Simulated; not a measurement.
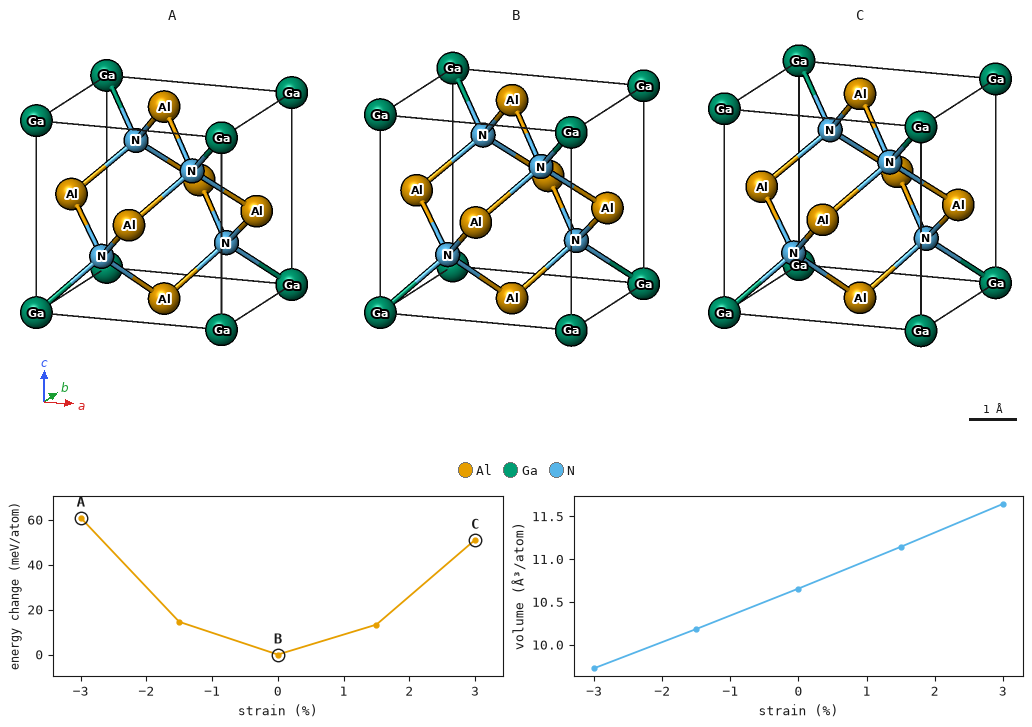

Members of a series of calculations on crystalline Al₃GaN₄ (set up in P-43m), marked on the first curve. The picture is a ball-and-stick view of the cell of the calculation, seen slightly off an axis.

These are results of DFT r2SCAN, scalar-relativistic, plane waves, PAW, not measurements. Set-up: plane-wave cutoff 500 eV; k-point mesh 6 × 6 × 6; occupations gaussian; smearing width 0.02 eV; no spin polarisation.

Describe the series.

Equal strain along all axes, cell held, atoms relaxed. A (strain −3.0 %): energy change 61.0 meV/atom, volume 9.73 Å³ per atom. B (strain 0.0 %): energy change 0.0 meV/atom, volume 10.66 Å³ per atom. C (strain 3.0 %): energy change 51.1 meV/atom, volume 11.65 Å³ per atom. The rest compares A with C. The volume changes by +19.7 %, with a = b = c 4.269 → 4.533 Å (+6.2 %). Among the bonded contacts that change: Ga–N 1.891 → 2.006 Å, Al–N 1.835 → 1.949 Å.

Run times: 5 of the runs behind this (inputs of 8 atoms) needed 9.6 to 13 s of wall time each (median 11 s), on 2 threads of Intel Xeon Platinum 8488C (Sapphire Rapids) or Intel Xeon at 2.5 GHz (Skylake/Cascade Lake). The hosts were shared, and the program was a development build.
